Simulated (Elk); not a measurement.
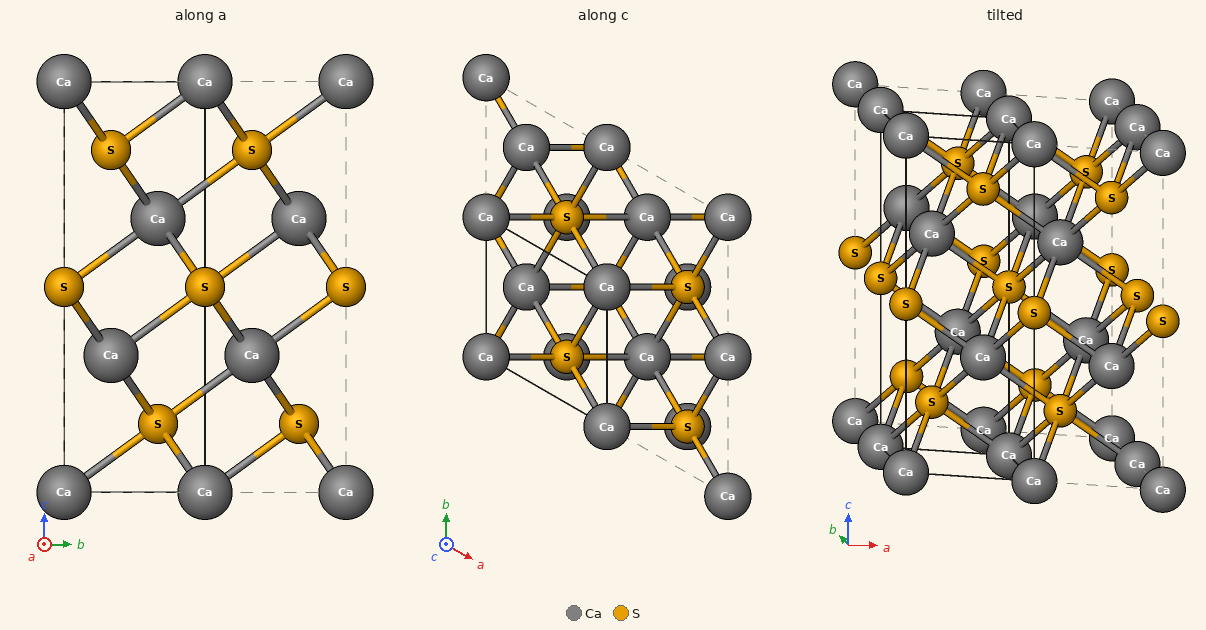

Ball-and-stick model, viewed along the a axis, along the c axis and slightly off an axis. The conventional unit cell (solid box) is repeated to 2×2×1 cells. Cell: a = 3.994 Å, b = 3.994 Å, c = 10.079 Å, α = 90.00°, β = 90.00°, γ = 120.00°.

- The compound is CaS.
- The atoms follow space group R-3m (No. 166); the Bravais lattice is rhombohedral (trigonal R).
- In the cell are 3 Ca, 3 S, which makes 3 formula units.
- Ca is linked to six S in an octahedral arrangement at about 2.9 Å. Each S has six Ca in an octahedral arrangement at about 2.9 Å.
- The bonds build a three-dimensional framework.

Origin of the cell: a structure listed in the Materials Project. The cell was then strained or its atoms displaced on purpose. Elk was used for an electronic-structure calculation on it.

The Elk run behind this (2 atoms in its input) took 53 s (wall time) on one thread of Arm Neoverse N1. The command was `OMP_NUM_THREADS=1 elk`. The host was shared with other jobs, which can slow a run.
